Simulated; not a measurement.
System: TiSi (space group Amm2).

Calculation: plane-wave DFT, no spin polarisation; energies at scaled volumes of the given cell, shape and fractions fixed, counted from the fit's minimum, third-order Birch-Murnaghan fit. All runs: no spin polarisation.

- k mesh: 7×10×10
- occupations: Fermi–Dirac
- smearing width: 0.05 eV
- potentials: built-in PAW

Settings that differ: LDA: density cutoff 1680 eV, wave cutoff 420 eV; PBEsol: density cutoff 1680 eV, wave cutoff 420 eV; r2SCAN: density cutoff 2000 eV, wave cutoff 500 eV.

Predict the pressure against volume, with one curve for each functional. The cases: LDA; PBEsol; r2SCAN.

The fitted equilibrium volumes, smallest first, are LDA 13.855, PBEsol 14.216, r2SCAN 14.479 Å³/atom. The fitted bulk moduli, smallest first, are r2SCAN 143.6, PBEsol 147.3, LDA 154.8 GPa. For LDA, the pressure falls from 0.57 GPa at volume 13.80 Å³/atom to −14.21 GPa at 15.57 Å³/atom, and changes sign near 13.86 Å³/atom. For PBEsol, the pressure falls from 4.59 GPa at volume 13.80 Å³/atom to −11.12 GPa at 15.57 Å³/atom, and changes sign near 14.22 Å³/atom. For r2SCAN, the pressure falls from 7.54 GPa at volume 13.80 Å³/atom to −8.95 GPa at 15.57 Å³/atom, and changes sign near 14.48 Å³/atom.

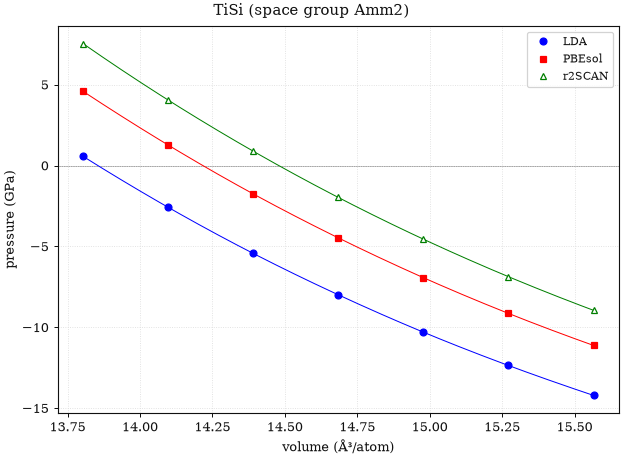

Limits of the calculation: the fit and the printed pressures may not fully agree, or the minimum may lie near the end of the range (LDA); the atomic fractions, and in a volume scan the shape, are frozen while scaling, which makes layered, chain and framework solids too stiff.

Timing: 24 timed runs behind this (inputs of 2 atoms) took 3.1 to 98 s of wall time each (median 7.5 s), on 1 to 2 threads of Intel Xeon at 2.3 GHz or Intel Xeon at 2.5 GHz (Skylake/Cascade Lake). Of these: PBEsol single point (7 runs), 3.1 to 4.7 s each on one thread; r2SCAN equation of state, 98 s on 2 threads. Each time covers all that its run computed. The hosts were shared, so the times are rough. The program was a development build.
